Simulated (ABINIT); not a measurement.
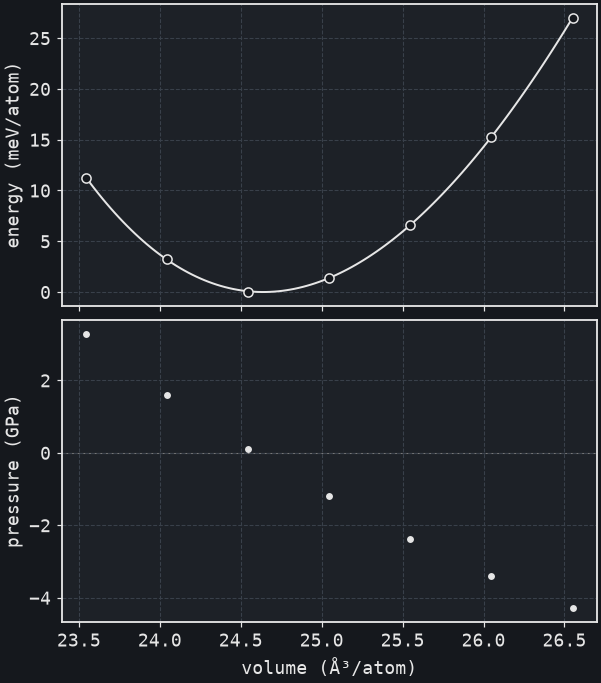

The figure shows the energy and pressure against volume for HgS, space group F-43m (No. 216).

Cell as given: a = 4.138 Å, b = 4.138 Å, c = 4.138 Å, α = 60.00°, β = 60.00°, γ = 60.00°; 2 atoms.

Method: plane-wave DFT, no spin polarisation; energies at scaled volumes of the given cell, shape and fractions fixed, counted from the fit's minimum, third-order Birch-Murnaghan fit (ABINIT 10.8.3). Level: LDA.

- k mesh: 8×8×8
- occupations: Fermi–Dirac
- smearing width: 0.05 eV
- potentials: JTH PAW LDA v2.0
- wave cutoff: 544.2 eV
- program settings: ecut fine grid 1088.46 eV

How stiff is the solid, and where is its volume at rest?

A third-order Birch–Murnaghan fit gives V0 = 24.64 Å³/atom, B0 = 67.8 GPa and B′ = 5.0.

What does the pressure do across the range?

It falls from 3.28 GPa at volume 23.54 Å³/atom to −4.29 GPa at 26.55 Å³/atom, and changes sign near 24.59 Å³/atom.

Keep in mind: pressures at fixed basis lie under the slope of the energies; spin-orbit coupling left out, heavy elements.

Time and hardware: the LDA equation of state behind this (2 atoms in its input) took 1.7 min on one thread of Intel Xeon 6975P-C (Granite Rapids). Launch command: `abinit run.abi > log 2>&1`. The host was shared with other jobs, which can slow a run.
